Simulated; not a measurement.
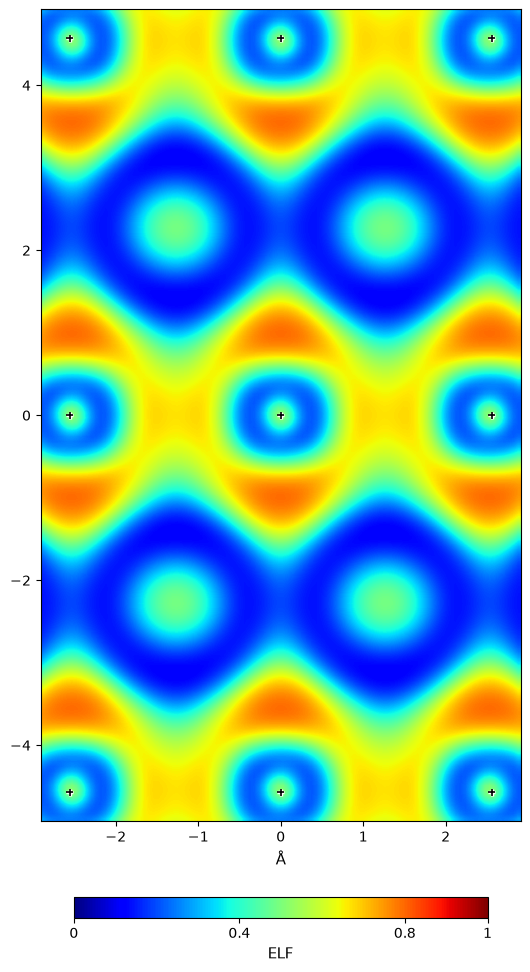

The ELF on a plane through atoms (crosses mark nuclei in the plane).

Method: DFT PBE, scalar-relativistic, plane waves, PAW.

Candidates:
A. AlP, a = 5.51 Å, b = 5.51 Å, c = 5.51 Å, α = 90.00°, β = 90.00°, γ = 90.00°. Space group F-43m.
B. Hf$_{2}$Si, a = 6.46 Å, b = 6.46 Å, c = 5.12 Å, α = 90.00°, β = 90.00°, γ = 90.00°. Space group I4/mcm; a cell that goes back to a database of computed crystals (as listed there, or changed since), not necessarily the ambient phase; computed pressure about 8 GPa in this cell.

Question: Which system is this?

Answer: Candidate B: Hf$_{2}$Si on the (11̄0) plane of the conventional cell, which holds Si. Si–Si (2.56 Å): the ELF peaks at about 0.70 between the atoms.

Of two timed runs behind this (PBE cell relaxation), the shorter needed 6.6 s of wall time and the longer 4.3 min, on 1 to 2 threads of AMD EPYC 7R43 (Zen 3) or Arm Neoverse V1. Shared hosts; development build.
